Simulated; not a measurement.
Single-point calculation, with input and output: VO2 (part 2 of 2)

The same run, continued: VO2 (slab, 24 atoms in the cell); DFT PBE, scalar-relativistic, plane waves, PAW, spin-polarised; cutoff 420 eV, 12×6×1 k-mesh, Gaussian smearing of 0.1 eV, collinear spins. The structure derives from an entry of the Crystallography Open Database. It belongs to a series of runs on one base structure; here: (1 1 0) slab cut from the bulk.

### Output, continued
```
  k-point 1 ↑: bands = ["-63.8213", "-63.8213", "-63.7409", "-63.7406", "-63.7130", "-63.7127", "-63.6794", "-63.6794", "-37.6471", "-37.6471", "-37.5892", "-37.5881", "-37.5581", "-37.5549", "-37.5503", "-37.5497", "-37.5259", "-37.5230", "-37.5020", "-37.5019", "-37.4885", "-37.4881", "-37.4881", "-37.4849", "-37.4842", "-37.4831", "-37.4773", "-37.4750", "-37.4507", "-37.4496", "-37.3907", "-37.3907", "-17.5680", "-17.3875", "-17.1442", "-16.9474", "-16.8636", "-16.6216", "-16.3534", "-16.2925", "-16.0366", "-16.0308", "-15.9426", "-15.9262", "-15.8646", "-15.8386", "-15.0340", "-15.0311", "-5.2064", "-5.1241", "-5.0686", "-4.9876", "-4.8657", "-4.6929", "-4.2073", "-4.1493", "-4.0674", "-3.7441", "-3.1534", "-3.1530", "-3.0503", "-3.0501", "-3.0461", "-3.0226", "-3.0118", "-2.7776", "-2.7655", "-2.5652", "-2.3865", "-2.3369", "-2.3079", "-2.2329", "-2.0719", "-1.9096", "-1.7640", "-1.6682", "-1.4303", "-1.0943", "-1.0331", "-0.9669", "-0.9254", "-0.7598", "-0.7271", "-0.5942", "-0.5356", "-0.4608", "-0.3455", "-0.2798", "-0.1112", "-0.0506", "0.0251", "0.1509", "0.2384", "0.3653", "0.4464", "0.6203", "1.4691", "1.4890", "1.5606", "1.5608", "1.6487", "1.7447", "1.9512", "1.9566", "2.1608", "2.1669", "2.1727", "2.1746", "2.2872", "2.3142", "2.3495", "2.4019", "2.4088", "2.6843", "3.1105", "3.4887", "3.5120", "3.5462", "3.6500", "3.7282", "3.8421", "4.0558", "4.7444", "5.2631", "5.6117", "5.6283", "6.1605", "6.1632"]
  k-point 2 ↑: bands = ["-63.8212", "-63.8212", "-63.7408", "-63.7406", "-63.7130", "-63.7129", "-63.6794", "-63.6794", "-37.6406", "-37.6406", "-37.5888", "-37.5882", "-37.5502", "-37.5499", "-37.5430", "-37.5402", "-37.5253", "-37.5236", "-37.5019", "-37.5018", "-37.4952", "-37.4950", "-37.4919", "-37.4899", "-37.4877", "-37.4856", "-37.4837", "-37.4830", "-37.4508", "-37.4501", "-37.3908", "-37.3908", "-17.4303", "-17.2472", "-17.0201", "-17.0101", "-16.8090", "-16.7763", "-16.5056", "-16.3957", "-16.0454", "-16.0420", "-15.9479", "-15.9290", "-15.8982", "-15.8715", "-15.0260", "-15.0247", "-4.9906", "-4.8939", "-4.7753", "-4.7660", "-4.6796", "-4.5672", "-4.1659", "-4.1540", "-3.8643", "-3.4464", "-3.1003", "-3.0999", "-3.0384", "-3.0179", "-3.0087", "-2.9925", "-2.9744", "-2.8175", "-2.7726", "-2.7654", "-2.7231", "-2.5892", "-2.5409", "-2.4874", "-2.3429", "-2.1712", "-2.1291", "-1.8430", "-1.7407", "-1.2510", "-1.0930", "-0.9915", "-0.8637", "-0.7807", "-0.7599", "-0.6462", "-0.6083", "-0.5360", "-0.4979", "-0.4668", "-0.0800", "-0.0629", "0.0356", "0.0922", "0.1314", "0.2451", "0.2995", "0.5224", "1.5295", "1.5391", "1.8490", "1.8648", "1.8734", "1.9465", "1.9518", "1.9543", "2.2883", "2.3074", "2.3688", "2.3866", "2.4529", "2.4650", "2.4827", "2.4830", "2.5900", "2.8122", "3.1815", "3.2653", "3.3353", "3.5591", "3.5626", "3.7639", "3.8451", "3.9615", "5.0192", "5.3416", "5.7641", "5.8680", "6.1083", "6.1125"]
  k-point 27 ↓: bands = ["-63.0539", "-63.0539", "-62.6053", "-62.6053", "-62.5204", "-62.5204", "-62.2025", "-62.2025", "-37.2504", "-37.2504", "-36.7987", "-36.7987", "-36.7817", "-36.7817", "-36.7752", "-36.7752", "-36.6714", "-36.6714", "-36.4186", "-36.4186", "-36.4149", "-36.4149", "-36.3529", "-36.3529", "-36.3423", "-36.3423", "-36.2916", "-36.2916", "-36.0937", "-36.0937", "-35.9269", "-35.9269", "-16.6244", "-16.6244", "-16.4529", "-16.4529", "-16.4111", "-16.4111", "-16.2346", "-16.2345", "-16.0175", "-16.0175", "-15.9599", "-15.9599", "-15.8533", "-15.8533", "-15.0170", "-15.0170", "-4.4550", "-4.4550", "-4.3949", "-4.3949", "-4.2755", "-4.2755", "-3.8921", "-3.8921", "-3.6588", "-3.6588", "-3.5903", "-3.5903", "-3.5172", "-3.5172", "-3.1990", "-3.1990", "-3.1883", "-3.1883", "-2.6689", "-2.6689", "-2.4016", "-2.4016", "-2.2150", "-2.2150", "-2.1185", "-2.1185", "-1.9136", "-1.9136", "-1.8555", "-1.8555", "-1.4696", "-1.4696", "-1.2496", "-1.2496", "-1.0362", "-1.0362", "-0.9104", "-0.9104", "-0.6698", "-0.6698", "-0.5453", "-0.5453", "-0.4100", "-0.4100", "-0.3383", "-0.3383", "-0.0110", "-0.0110", "2.5303", "2.5303", "2.7710", "2.7710", "2.8401", "2.8401", "3.2670", "3.2670", "3.6016", "3.6016", "3.8825", "3.8825", "4.0427", "4.0427", "4.0814", "4.0814", "4.1590", "4.1590", "4.3484", "4.3485", "4.5302", "4.5302", "4.6098", "4.6098", "4.9015", "4.9015", "5.1934", "5.1934", "5.2950", "5.2950", "5.6246", "5.6246"]
--- Löwdin populations: 24 sites ---
  site symbol       q [e]    m [muB]
     0      O      6.5605    -0.0856
     1      V     11.6629     1.4803
     2      V     11.6250     0.7322
     3      O      6.6696    -0.0617
     4      O      6.6696    -0.0617
     5      O      6.6516    -0.0474
     6      O      6.6115    -0.0873
     7      V     11.6434     1.1063
     8      V     11.6535     1.1720
     9      O      6.6396    -0.0628
    10      O      6.6396    -0.0628
    11      O      6.6410    -0.0562
    12      O      6.6410    -0.0562
    13      V     11.6434     1.1063
    14      V     11.6535     1.1720
    15      O      6.6396    -0.0628
    16      O      6.6396    -0.0628
    17      O      6.6115    -0.0873
    18      O      6.6516    -0.0474
    19      V     11.6629     1.4803
    20      V     11.6250     0.7322
    21      O      6.6696    -0.0617
    22      O      6.6696    -0.0617
    23      O      6.5605    -0.0856
  spilling = 0.003320 (of n_electrons = 200.000000)
```

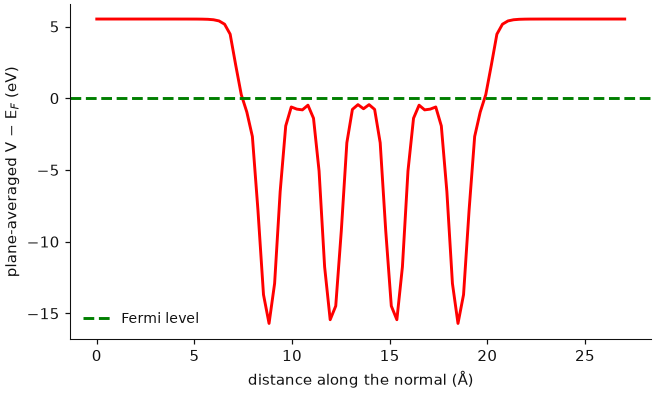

*Plane average of the electrostatic potential energy of an electron across the cell, from the Fermi level.*

The vacuum level lies 5.52 eV above the Fermi level.

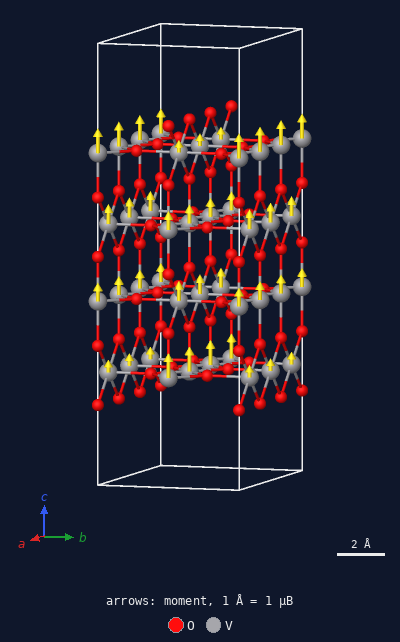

*Magnetic moments of the sites as yellow arrows (ball-and-stick view of the 3 × 1 repeat of the cell, with the vacuum cut short, seen slightly off an axis); small moments hardly show. The run is collinear, so the axis drawn is arbitrary.*

Site moments: V2, V20 (1.10 μB); V9, V15 (0.87 μB); V8, V14 (0.83 μB); V3, V21 (0.55 μB); O1, O7, O18, O24 (−0.07 μB). They are counted near the atoms and needn't add up to the moment of the cell. Atoms are counted from 1 in the order of the input.

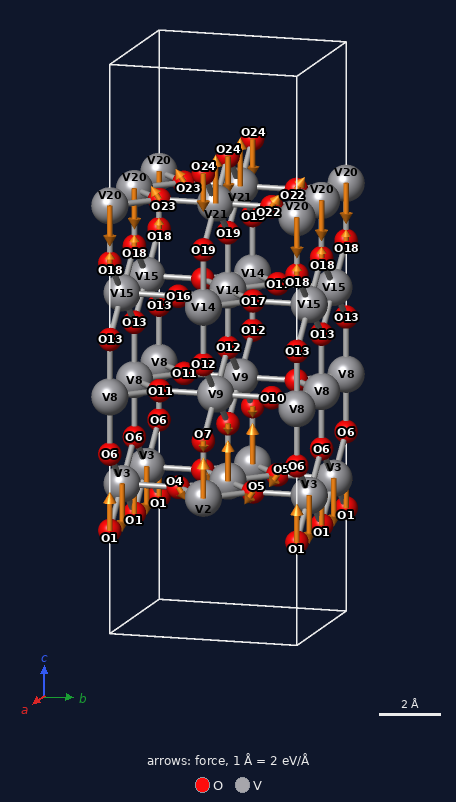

*Forces on the atoms as orange arrows (ball-and-stick view of the 2 × 1 repeat of the cell, with the vacuum cut short, seen slightly off an axis; atoms are numbered from 1 in the order of the input); the smallest are left out.*

The largest act on V3, V21 (3.29 eV/Å); V2, V20 (2.79 eV/Å); O1, O24 (2.64 eV/Å); O4, O5, O22, O23 (1.06 eV/Å). The geometry is not a stationary point of this energy.

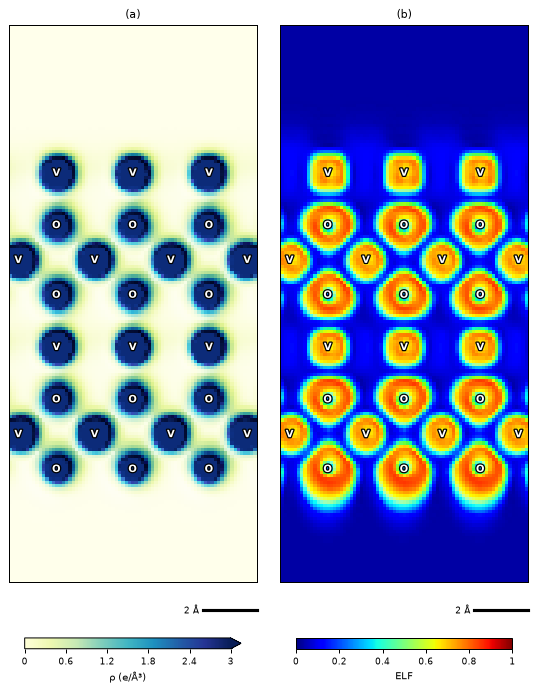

*(a) valence pseudo-density; (b) ELF on the (010) plane of the calculation cell, a cut from vacuum to vacuum.*

V–O (1.92 Å): the density is about 0.79 e/Å³ at the midpoint; the ELF is about 0.25 at the midpoint; no shared pair; the contact is polar. The density dies away to nearly zero in the vacuum. The strong features right at V lie inside the PAW spheres (semicore, d or f shells) and say nothing about bonding. The plotted fields are those of the smooth pseudo-waves, so they aren't physical inside the PAW spheres.

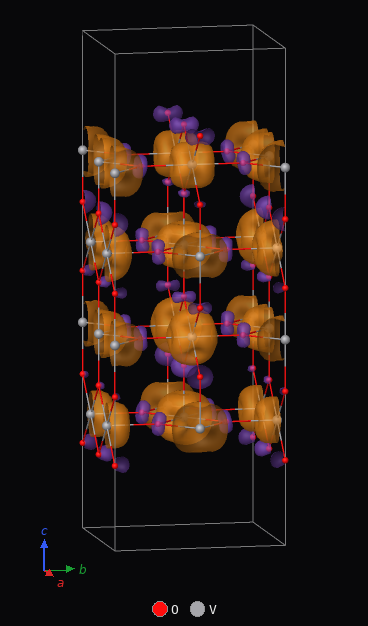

*Isosurfaces of the spin density at +0.06 (orange) and −0.06 e/Å³ (purple), seen slightly off an axis. Sticks mark near contacts.*

The cell of the calculation (24 atoms) carries 8.0 μB net.

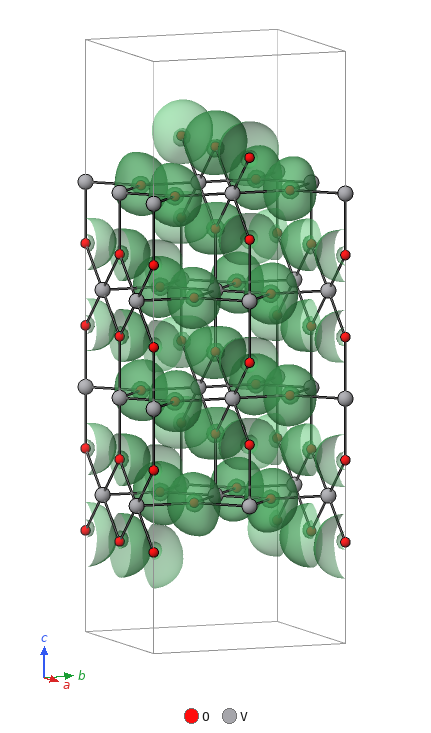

*Isosurface of the electron localisation function at 0.6 (green), seen slightly off an axis. Core shells and regions of very low density are left out. Sticks mark near contacts.*

Counts are for one cell; the picture repeats the cell along the surface. Profiles from the grid: V–O (1.92 Å): the ELF is about 0.25 at the midpoint; a polar contact without a shared pair, in a metal.

This output came from the following input.

### Input file
```yaml
crystal:
  lattice:
    - [2.8383680537, 0.0, 0.0]
    - [0.0, 6.4821129199, 0.0]
    - [0.0, 0.0, 27.3161072223]
  atoms:
    - { symbol: O, position: [0.0, 0.0, 0.2745632802] }
    - { symbol: V, position: [0.0, 0.5, 0.3220249814], spin: 0.92 }
    - { symbol: V, position: [0.5, 0.0, 0.3220249814], spin: 0.92 }
    - { symbol: O, position: [0.5, 0.2999928515, 0.3220249814] }
    - { symbol: O, position: [0.5, 0.7000071485, 0.3220249814] }
    - { symbol: O, position: [0.0, 0.0, 0.3694866827] }
    - { symbol: O, position: [0.0, 0.5, 0.3932132925] }
    - { symbol: V, position: [0.0, 0.0, 0.4406749938], spin: 0.92 }
    - { symbol: V, position: [0.5, 0.5, 0.4406749938], spin: 0.92 }
    - { symbol: O, position: [0.5, 0.7999928515, 0.4406749938] }
    - { symbol: O, position: [0.5, 0.2000071485, 0.4406749938] }
    - { symbol: O, position: [0.0, 0.5, 0.4881366951] }
    - { symbol: O, position: [0.0, 0.0, 0.5118633049] }
    - { symbol: V, position: [0.0, 0.5, 0.5593250062], spin: 0.92 }
    - { symbol: V, position: [0.5, 0.0, 0.5593250062], spin: 0.92 }
    - { symbol: O, position: [0.5, 0.2999928515, 0.5593250062] }
    - { symbol: O, position: [0.5, 0.7000071485, 0.5593250062] }
    - { symbol: O, position: [0.0, 0.0, 0.6067867075] }
    - { symbol: O, position: [0.0, 0.5, 0.6305133173] }
    - { symbol: V, position: [0.0, 0.0, 0.6779750186], spin: 0.92 }
    - { symbol: V, position: [0.5, 0.5, 0.6779750186], spin: 0.92 }
    - { symbol: O, position: [0.5, 0.7999928515, 0.6779750186] }
    - { symbol: O, position: [0.5, 0.2000071485, 0.6779750186] }
    - { symbol: O, position: [0.0, 0.5, 0.7254367198] }
basis:
  ecutwfc: 420
kpoints:
  mp_grid: { grid: [12, 6, 1] }
hamiltonian:
  xc: pbe
scf:
  occupations: { method: gaussian, width: 0.1 }
output:
  forces: true
  stress: true
  eigenvalues: true
  populations: true
  write_density: true
  write_potential: true
  elf: true
  volumetric_format: npy
magnetization:
  spin_polarized: true
efield:
  axis: 3
  dipole_correction: true
  ramp_width: 0.04
```

Command:
```bash
dft run input.yaml --threads 4 --pin off --max-ram 8192MiB --backend cpu --events-out ev --progress --plain --runs-dir out
```

### Results in brief

| quantity | value |
| --- | --- |
| outcome | converged |
| electrons treated | 200 |
| free energy | −32392.4265 eV |
| work function, top face | 5.52 eV |
| work function, bottom face | 5.52 eV |
| Fermi energy | 2.327 eV |
| gap on the k-point mesh | none (metallic) |
| net moment of the cell | 8.00 μB |
| integrated absolute moment | 9.84 μB |
| work function (upper face) | 5.52 eV |
| largest force (length of the vector) | 3.290 eV/Å |
| hardware | 4 threads of Intel Xeon (Sapphire Rapids), 192 GiB of memory available, shared host |
| wall time | 3.5 min (CPU time 13 min) |
| peak memory | 3.2 GiB |

Warnings of the run: the exchange-correlation potential is rough where the density is thin.
